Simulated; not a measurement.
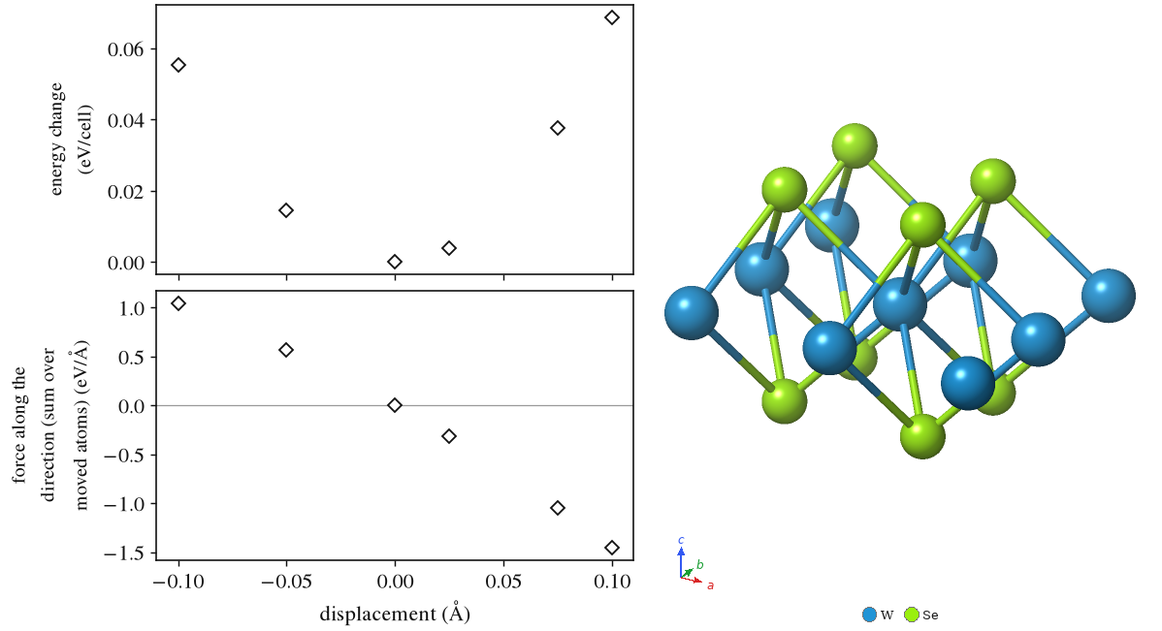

The picture above shows the energy change and force along the direction (sum over moved atoms) against displacement for WSe₂, space group P-6m2 (No. 187). The slab (repeated in the plane, vacuum cut away) is drawn beside the plot.

Structure:
```
CELL_PARAMETERS angstrom
3.27025 0.00000 0.00000
-1.63513 2.83212 0.00000
0.00000 0.00000 16.66122
ATOMIC_POSITIONS crystal
W 0.00000 0.00000 0.00000
Se 0.33333 0.66667 0.10040
Se 0.33333 0.66667 0.89960
```

Method: one atom of a crystal moved along a line, all else fixed, by plane-wave density functional theory with PAW datasets, free energies less that of the undisturbed cell; scalar-relativistic. Level: PBEsol, no spin polarisation.

wave cutoff 420 eV; k mesh 12×12×2; occupations Gaussian; smearing width 0.05 eV; k shift (0, 0, 0) (mesh steps); start relaxed; moved atom 2; direction (0, −0.7485, −0.6631) (Cartesian unit vector).

> Is the given structure stable along this path?

Yes: the energy rises on both sides of the starting structure, which is therefore a minimum along this path.

> How does the force along the direction (sum over moved atoms) vary with displacement?

It falls from 1.05 eV/Å at displacement −0.100 Å to −1.46 eV/Å at 0.100 Å, and changes sign near 0.000 Å.

The computed values:

```json
{"displacement (Å)": "-0.100", "energy change (eV/cell)": "0.0553", "force along the direction (sum over moved atoms) (eV/Å)": "1.05"}
{"displacement (Å)": "-0.050", "energy change (eV/cell)": "0.0146", "force along the direction (sum over moved atoms) (eV/Å)": "0.57"}
{"displacement (Å)": "0.000", "energy change (eV/cell)": "0.0000", "force along the direction (sum over moved atoms) (eV/Å)": "0.00"}
{"displacement (Å)": "0.025", "energy change (eV/cell)": "0.0039", "force along the direction (sum over moved atoms) (eV/Å)": "-0.32"}
{"displacement (Å)": "0.075", "energy change (eV/cell)": "0.0376", "force along the direction (sum over moved atoms) (eV/Å)": "-1.05"}
{"displacement (Å)": "0.100", "energy change (eV/cell)": "0.0688", "force along the direction (sum over moved atoms) (eV/Å)": "-1.46"}
```

Run times: 6 of the runs behind this (PBEsol single point; inputs of 3 atoms) took 8.9 to 50 s of wall time each (median 45 s), on 1 to 2 threads of Arm Neoverse V2 or Intel Xeon at 2.5 GHz (Skylake/Cascade Lake). Launch command of the longest: `dft run input.yaml --threads 1 --pin off --max-ram 2560MiB --backend cpu --events-out ev --progress --plain --runs-dir out`. The hosts were shared with other jobs. The program was a development build.
